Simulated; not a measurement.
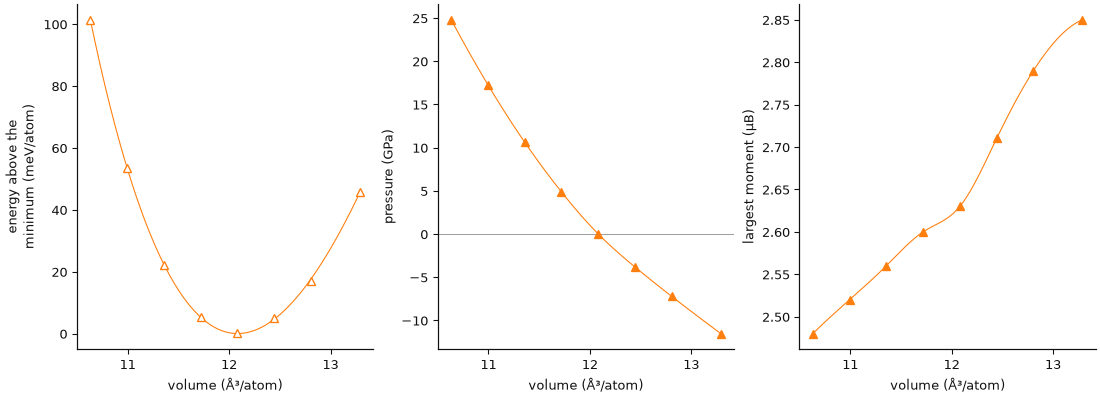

The picture above shows the energy above the minimum, pressure and largest moment against volume for AlFe₃, space group Fm-3m (No. 225).

Cell as given: a = 4.089 Å, b = 4.089 Å, c = 4.089 Å, α = 60.00°, β = 60.00°, γ = 60.00°; 4 atoms.

How it was computed, with an electronic-structure code: third-order Birch-Murnaghan fit to density functional energies at scaled volumes of the given relaxed cell, shape and atoms relaxed at each volume (as far as symmetry leaves them free); energies count from the fitted minimum; plane waves with PAW datasets, Γ-centred k mesh. Level: r2SCAN, collinear spin. The state reached is ferromagnetic.

- wave cutoff: 500 eV
- k mesh: 12×12×12
- occupations: Gaussian
- smearing width: 0.1 eV

The numbers behind the figure:

```tsv
volume (Å³/atom)	energy above the minimum (meV/atom)	pressure (GPa)	largest moment (μB)
10.632	101.4	24.80	2.48
10.995	53.4	17.26	2.52
11.357	22.2	10.62	2.56
11.720	5.3	4.86	2.60
12.082	0.1	0.00	2.63
12.444	4.9	-3.82	2.71
12.807	17.1	-7.23	2.79
13.290	45.8	-11.53	2.85
```

Note: state may not be the lowest.

Wall time of the runs with 4 atoms in the input, where recorded: r2SCAN single point (7 runs), 55 to 78 s each; r2SCAN cell relaxation, 3 min. They ran on one thread of Arm Neoverse V2. The times give a sense of scale, and aren't a controlled comparison. The hosts were shared, and the program was a development build.
